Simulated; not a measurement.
# C₂₁O: geometry relaxation (part 3 of 3)

The same run, continued: C₂₁O (slab, 22 atoms in the cell); DFT PBE, scalar-relativistic, plane waves, PAW, PAW set soft_1, no spin polarisation; cutoff 420 eV, 5×8×1 k-mesh, Gaussian smearing of 0.05 eV. The structure derives from an entry of the Crystallography Open Database. The input holds or restrains some coordinates.

Geometry of the input (Å; fractional positions):
```
5.0509  0.0000  0.0000
0.0000  3.5715  0.0000
0.0000  0.0000  21.5290
C  0.2500  0.0000  0.1858
C  0.7500  0.0000  0.1858
C  0.0000  0.2500  0.1858
C  0.5000  0.2500  0.1858
C  0.0000  0.5000  0.2444
C  0.5000  0.5000  0.2444
C  0.2500  0.7500  0.2444
C  0.7500  0.7500  0.2444
C  0.2500  0.0025  0.3028
C  0.7500  0.0025  0.3028
C  0.0000  0.2475  0.3028
C  0.5000  0.2475  0.3028
C  0.0000  0.5097  0.3631
C  0.5000  0.5097  0.3631
C  0.2500  0.7403  0.3631
C  0.7500  0.7403  0.3631
C  0.2500  0.0295  0.4124
C  0.7500  0.0295  0.4124
C  0.0000  0.2205  0.4124
C  0.5000  0.2205  0.4124
C  0.3750  0.2795  0.4839
O  0.3750  0.2795  0.5373
```

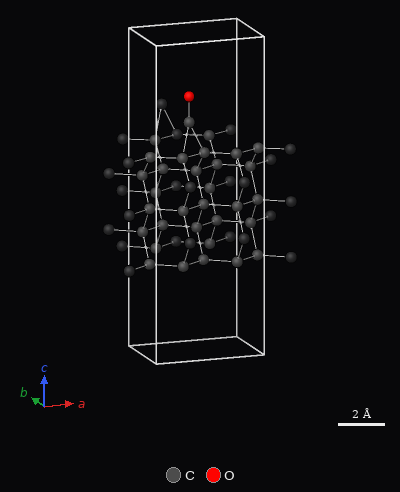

The geometry at step 4 of the log (ball-and-stick view of the cell of the calculation, with the vacuum cut short, seen slightly off an axis; neighbours outside the cell are drawn fainter).

### Output, continued
```
  k-point 20: bands = ["-22.9620", "-20.4591", "-19.5582", "-18.7178", "-17.7947", "-16.2091", "-15.0204", "-14.2296", "-13.8393", "-13.4153", "-12.7872", "-12.0054", "-11.6822", "-11.2079", "-10.7183", "-10.1450", "-9.0359", "-8.8431", "-8.6365", "-8.3309", "-8.2584", "-7.9278", "-7.5460", "-7.3567", "-6.8645", "-6.6317", "-6.4934", "-6.2716", "-6.1231", "-5.9505", "-5.8460", "-5.3897", "-5.3426", "-5.1556", "-4.7124", "-4.6343", "-4.1329", "-3.9200", "-3.7490", "-3.3534", "-2.7815", "-1.4243", "-0.9467", "-0.8101", "0.1350", "1.3168", "1.7916", "2.0937", "2.6452", "4.5138", "5.3957", "5.5749", "5.8771", "6.1019", "6.7897", "6.8708", "6.9166", "7.5426", "7.8809", "7.9739", "8.0592", "8.2245", "8.3057", "8.5846", "8.7065", "8.9416", "9.1137"]
--- Relaxed structure (6 steps of the walk, 6 accepted, 0 SCFs on fresh bases) ---
  F+E_penalty+E_count = -5819.00005069 eV   max|allowed force component| = 4.412e-3 eV/Å
  atoms:
    - { symbol: C, position: [0.24999999999999997, 0.0, 0.18579554749999994] }
    - { symbol: C, position: [0.75, 0.0, 0.18579554749999994] }
    - { symbol: C, position: [0.0, 0.24999999999999994, 0.18579554749999994] }
    - { symbol: C, position: [0.49999999999999994, 0.24999999999999994, 0.18579554749999994] }
    - { symbol: C, position: [0.0, 0.4999999999999999, 0.24444809489999997] }
    - { symbol: C, position: [0.49999999999999994, 0.4999999999999999, 0.24444809489999997] }
    - { symbol: C, position: [0.24999999999999997, 0.7499999999999998, 0.24444809489999997] }
    - { symbol: C, position: [0.75, 0.7499999999999998, 0.24444809489999997] }
    - { symbol: C, position: [0.24999999999999997, 0.0024640199999999995, 0.30282627049999994] }
    - { symbol: C, position: [0.75, 0.0024640199999999995, 0.30282627049999994] }
    - { symbol: C, position: [0.0, 0.24753597999999996, 0.30282627049999994] }
    - { symbol: C, position: [0.49999999999999994, 0.24753597999999996, 0.30282627049999994] }
    - { symbol: C, position: [0.0, 0.5097084337999999, 0.36310877739999997] }
    - { symbol: C, position: [0.49999999999999994, 0.5097084337999999, 0.36310877739999997] }
    - { symbol: C, position: [0.24999999999999997, 0.7402915661999999, 0.36310877739999997] }
    - { symbol: C, position: [0.75, 0.7402915661999999, 0.36310877739999997] }
    - { symbol: C, position: [0.24999999999999997, 0.029493193199999997, 0.41242158109999993] }
    - { symbol: C, position: [0.75, 0.029493193199999997, 0.41242158109999993] }
    - { symbol: C, position: [0.0, 0.22050680679999995, 0.41242158109999993] }
    - { symbol: C, position: [0.49999999999999994, 0.22050680679999995, 0.41242158109999993] }
    - { symbol: C, position: [0.375, 0.27949319319999993, 0.47594226724040317] }
    - { symbol: O, position: [0.375, 0.27949319319999993, 0.5304285580094434] }
```

### Trajectory as extended XYZ (Å, eV, eV/Å), 6 frames, from step=1 to step=6
```
22
Lattice="5.0509 0.0000 0.0000 0.0000 3.5715 0.0000 0.0000 0.0000 21.5290" Properties=species:S:1:pos:R:3:forces:R:3 step=1 energy=-5818.80069
C     1.2627    0.0000    4.0000    0.0147   4.6267   1.1976
C     3.7882    0.0000    4.0000   -0.0045   4.3462   1.1084
C     0.0000    0.8929    4.0000    0.0282  -4.3317   1.1081
C     2.5255    0.8929    4.0000   -0.0385  -4.5716   1.0644
C     0.0000    1.7858    5.2627   -0.0182   0.9536  -1.1068
C     2.5255    1.7858    5.2627    0.0359   0.9843  -1.2216
C     1.2627    2.6787    5.2627   -0.0135  -1.0349  -1.2358
C     3.7882    2.6787    5.2627   -0.0034  -0.9410  -1.0874
C     1.2627    0.0088    6.5196   -0.0193  -0.1346   0.0097
C     3.7882    0.0088    6.5196    0.0164  -0.1111  -0.2324
C     0.0000    0.8841    6.5196   -0.0519  -0.0467   0.1594
C     2.5255    0.8841    6.5196    0.0529   0.2386   0.2882
C     0.0000    1.8204    7.8174   -0.1003   0.0220  -0.4033
C     2.5255    1.8204    7.8174    0.0929  -0.3230  -1.8753
C     1.2627    2.6440    7.8174   -0.0987   0.3168  -0.6329
C     3.7882    2.6440    7.8174   -0.0693   0.6034  -0.1397
C     1.2627    0.1053    8.8790   -1.8652  -2.8739   0.1532
C     3.7882    0.1053    8.8790    1.5076  -0.9514   0.7167
C     0.0000    0.7876    8.8790   -0.3732   0.3189   0.8220
C     2.5255    0.7876    8.8790   -0.2431   2.9299   3.0201
C     1.8941    0.9982   10.4176    1.2091   0.0593  -3.2429
O     1.8941    0.9982   11.5676   -0.0586  -0.0798   1.5294
22
Lattice="5.0509 0.0000 0.0000 0.0000 3.5715 0.0000 0.0000 0.0000 21.5290" Properties=species:S:1:pos:R:3:forces:R:3 step=2 energy=-5818.89517
C     1.2627    0.0000    4.0000   -0.0019   4.6385   1.1902
C     3.7882    0.0000    4.0000   -0.0287   4.3532   1.1132
C     0.0000    0.8929    4.0000    0.0527  -4.3353   1.1013
C     2.5255    0.8929    4.0000   -0.0223  -4.5925   1.0683
C     0.0000    1.7858    5.2627   -0.0139   0.9524  -1.0990
C     2.5255    1.7858    5.2627    0.0377   0.9824  -1.2300
C     1.2627    2.6787    5.2627   -0.0149  -1.0351  -1.2326
C     3.7882    2.6787    5.2627   -0.0077  -0.9484  -1.0856
C     1.2627    0.0088    6.5196   -0.0162  -0.1430   0.0226
C     3.7882    0.0088    6.5196    0.0145  -0.0933  -0.2391
C     0.0000    0.8841    6.5196   -0.0503  -0.0496   0.1585
C     2.5255    0.8841    6.5196    0.0538   0.2818   0.2865
C     0.0000    1.8204    7.8174   -0.1253   0.0138  -0.4018
C     2.5255    1.8204    7.8174    0.0998  -0.3631  -2.0307
C     1.2627    2.6440    7.8174   -0.0784   0.2560  -0.6173
C     3.7882    2.6440    7.8174   -0.0540   0.6319  -0.1257
C     1.2627    0.1053    8.8790   -1.8807  -2.9243   0.1340
C     3.7882    0.1053    8.8790    1.6835  -1.0054   0.6518
C     0.0000    0.7876    8.8790   -0.4397   0.3633   0.7840
C     2.5255    0.7876    8.8790   -0.3789   3.2124   3.0376
C     1.8941    0.9982   10.3668    1.2447  -0.2070  -1.8939
O     1.8941    0.9982   11.5300   -0.0717   0.0108   0.4111
22
Lattice="5.0509 0.0000 0.0000 0.0000 3.5715 0.0000 0.0000 0.0000 21.5290" Properties=species:S:1:pos:R:3:forces:R:3 step=3 energy=-5818.93853
C     1.2627    0.0000    4.0000   -0.0306   4.6700   1.1759
C     3.7882    0.0000    4.0000   -0.0766   4.3586   1.1200
C     0.0000    0.8929    4.0000    0.0943  -4.3347   1.0774
C     2.5255    0.8929    4.0000    0.0127  -4.6370   1.0663
C     0.0000    1.7858    5.2627   -0.0048   0.9422  -1.0844
C     2.5255    1.7858    5.2627    0.0429   0.9624  -1.2524
C     1.2627    2.6787    5.2627   -0.0202  -1.0277  -1.2279
C     3.7882    2.6787    5.2627   -0.0168  -0.9684  -1.0843
C     1.2627    0.0088    6.5196    0.0064  -0.1750   0.0320
C     3.7882    0.0088    6.5196    0.0012  -0.0397  -0.2474
C     0.0000    0.8841    6.5196   -0.0403  -0.0487   0.1625
C     2.5255    0.8841    6.5196    0.0476   0.4133   0.2390
C     0.0000    1.8204    7.8174   -0.1879   0.0031  -0.3857
C     2.5255    1.8204    7.8174    0.1404  -0.5117  -2.6038
C     1.2627    2.6440    7.8174    0.0350   0.1139  -0.5908
C     3.7882    2.6440    7.8174   -0.0242   0.7041  -0.0848
C     1.2627    0.1053    8.8790   -2.2130  -3.2369  -0.2424
C     3.7882    0.1053    8.8790    2.2451  -1.2041   0.4707
C     0.0000    0.7876    8.8790   -0.7451   0.5329   0.5364
C     2.5255    0.7876    8.8790    0.0728   3.8918   1.1753
C     1.8941    0.9982   10.1720    0.7976  -0.8094   1.1890
O     1.8941    0.9982   11.3427   -0.1368   0.4026   0.5629
22
Lattice="5.0509 0.0000 0.0000 0.0000 3.5715 0.0000 0.0000 0.0000 21.5290" Properties=species:S:1:pos:R:3:forces:R:3 step=4 energy=-5818.99941
C     1.2627    0.0000    4.0000   -0.0194   4.6633   1.1818
C     3.7882    0.0000    4.0000   -0.0628   4.3604   1.1168
C     0.0000    0.8929    4.0000    0.0819  -4.3354   1.0850
C     2.5255    0.8929    4.0000    0.0000  -4.6279   1.0665
C     0.0000    1.7858    5.2627   -0.0078   0.9469  -1.0844
C     2.5255    1.7858    5.2627    0.0416   0.9757  -1.2486
C     1.2627    2.6787    5.2627   -0.0186  -1.0349  -1.2299
C     3.7882    2.6787    5.2627   -0.0139  -0.9618  -1.0807
C     1.2627    0.0088    6.5196   -0.0053  -0.1603   0.0358
C     3.7882    0.0088    6.5196    0.0084  -0.0615  -0.2494
C     0.0000    0.8841    6.5196   -0.0455  -0.0528   0.1591
C     2.5255    0.8841    6.5196    0.0523   0.3616   0.2677
C     0.0000    1.8204    7.8174   -0.1701   0.0041  -0.3919
C     2.5255    1.8204    7.8174    0.1221  -0.4530  -2.3620
C     1.2627    2.6440    7.8174   -0.0208   0.1563  -0.5958
C     3.7882    2.6440    7.8174   -0.0316   0.6866  -0.1032
C     1.2627    0.1053    8.8790   -2.0132  -3.0704  -0.0145
C     3.7882    0.1053    8.8790    2.0264  -1.1206   0.5377
C     0.0000    0.7876    8.8790   -0.6120   0.4575   0.6576
C     2.5255    0.7876    8.8790   -0.3461   3.7040   2.4044
C     1.8941    0.9982   10.2547    1.1387  -0.6654  -0.1049
O     1.8941    0.9982   11.4278   -0.1038   0.2275  -0.0460
22
Lattice="5.0509 0.0000 0.0000 0.0000 3.5715 0.0000 0.0000 0.0000 21.5290" Properties=species:S:1:pos:R:3:forces:R:3 step=5 energy=-5819.00005
C     1.2627    0.0000    4.0000   -0.0208   4.6641   1.1811
C     3.7882    0.0000    4.0000   -0.0641   4.3600   1.1172
C     0.0000    0.8929    4.0000    0.0834  -4.3350   1.0840
C     2.5255    0.8929    4.0000    0.0013  -4.6293   1.0669
C     0.0000    1.7858    5.2627   -0.0075   0.9464  -1.0844
C     2.5255    1.7858    5.2627    0.0418   0.9747  -1.2491
C     1.2627    2.6787    5.2627   -0.0187  -1.0342  -1.2297
C     3.7882    2.6787    5.2627   -0.0143  -0.9623  -1.0808
C     1.2627    0.0088    6.5196   -0.0042  -0.1617   0.0359
C     3.7882    0.0088    6.5196    0.0078  -0.0595  -0.2494
C     0.0000    0.8841    6.5196   -0.0451  -0.0525   0.1594
C     2.5255    0.8841    6.5196    0.0520   0.3671   0.2653
C     0.0000    1.8204    7.8174   -0.1725   0.0037  -0.3912
C     2.5255    1.8204    7.8174    0.1240  -0.4585  -2.3858
C     1.2627    2.6440    7.8174   -0.0160   0.1506  -0.5945
C     3.7882    2.6440    7.8174   -0.0306   0.6885  -0.1014
C     1.2627    0.1053    8.8790   -2.0304  -3.0845  -0.0335
C     3.7882    0.1053    8.8790    2.0501  -1.1290   0.5304
C     0.0000    0.7876    8.8790   -0.6245   0.4648   0.6463
C     2.5255    0.7876    8.8790   -0.3225   3.7289   2.3159
C     1.8941    0.9982   10.2466    1.1175  -0.6862   0.0018
O     1.8941    0.9982   11.4196   -0.1068   0.2439  -0.0045
22
Lattice="5.0509 0.0000 0.0000 0.0000 3.5715 0.0000 0.0000 0.0000 21.5290" Properties=species:S:1:pos:R:3:forces:R:3 step=6 energy=-5819.00005
C     1.2627    0.0000    4.0000   -0.0208   4.6641   1.1812
C     3.7882    0.0000    4.0000   -0.0641   4.3600   1.1172
C     0.0000    0.8929    4.0000    0.0834  -4.3350   1.0840
C     2.5255    0.8929    4.0000    0.0013  -4.6293   1.0669
C     0.0000    1.7858    5.2627   -0.0075   0.9463  -1.0844
C     2.5255    1.7858    5.2627    0.0418   0.9747  -1.2491
C     1.2627    2.6787    5.2627   -0.0187  -1.0342  -1.2297
C     3.7882    2.6787    5.2627   -0.0143  -0.9624  -1.0808
C     1.2627    0.0088    6.5196   -0.0042  -0.1616   0.0358
C     3.7882    0.0088    6.5196    0.0078  -0.0594  -0.2494
C     0.0000    0.8841    6.5196   -0.0450  -0.0525   0.1594
C     2.5255    0.8841    6.5196    0.0520   0.3671   0.2652
C     0.0000    1.8204    7.8174   -0.1725   0.0036  -0.3912
C     2.5255    1.8204    7.8174    0.1240  -0.4585  -2.3858
C     1.2627    2.6440    7.8174   -0.0160   0.1506  -0.5945
C     3.7882    2.6440    7.8174   -0.0306   0.6884  -0.1014
C     1.2627    0.1053    8.8790   -2.0304  -3.0844  -0.0335
C     3.7882    0.1053    8.8790    2.0502  -1.1289   0.5303
C     0.0000    0.7876    8.8790   -0.6244   0.4649   0.6465
C     2.5255    0.7876    8.8790   -0.3227   3.7289   2.3160
C     1.8941    0.9982   10.2466    1.1175  -0.6862   0.0017
O     1.8941    0.9982   11.4196   -0.1068   0.2438  -0.0044
```

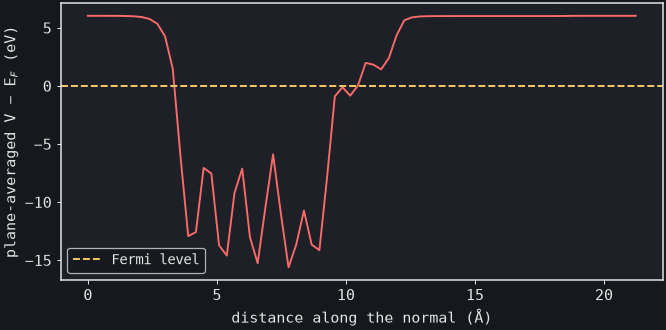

Plane average of the electrostatic potential energy of an electron across the cell, from the Fermi level. The vacuum level lies 6.01 eV above the Fermi level on the upper side and 6.03 eV on the lower.

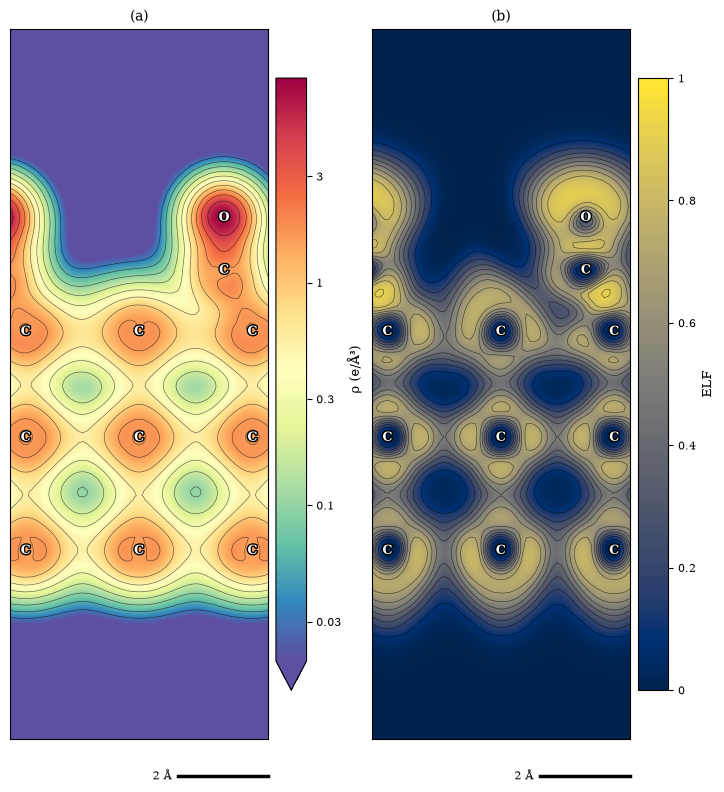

(a) valence pseudo-density; (b) electron localisation function on the (010) plane of the calculation cell, a cut from vacuum to vacuum. Atoms in the plane: C and O. C–O (1.17 Å): the density is about 3.6 e/Å³ at the midpoint; the ELF peaks at about 0.85 between the atoms (inside overlapping PAW spheres, so only a guide); a multiple bond by its length, whose ELF region spreads away from the axis. The density dies away to nearly zero in the vacuum. In a PAW calculation such maps are meaningful between the atoms, not at the nuclei.

### Summary

| quantity | value |
| --- | --- |
| outcome | converged under the restraints of the input |
| electrons treated | 90 |
| free energy | −5819.0001 eV |
| work function, top face | 6.01 eV |
| work function, bottom face | 6.03 eV |
| Fermi energy | 0.313 eV |
| gap on the k-point mesh | none (metallic) |
| final volume | 388.38 Å³ |
| work function (upper face) | 6.01 eV |
| largest force (length of the vector) at the end, held atoms and coordinates included | 4.811 eV/Å |
| wall time | 6.5 min (CPU time 13 min) |
| peak memory | 0.88 GiB |

### Notes

The program warns: the exchange-correlation potential is rough where the density is thin.

Hardware: 2 threads of Arm Neoverse N1. The host was shared, and the program was a development build.
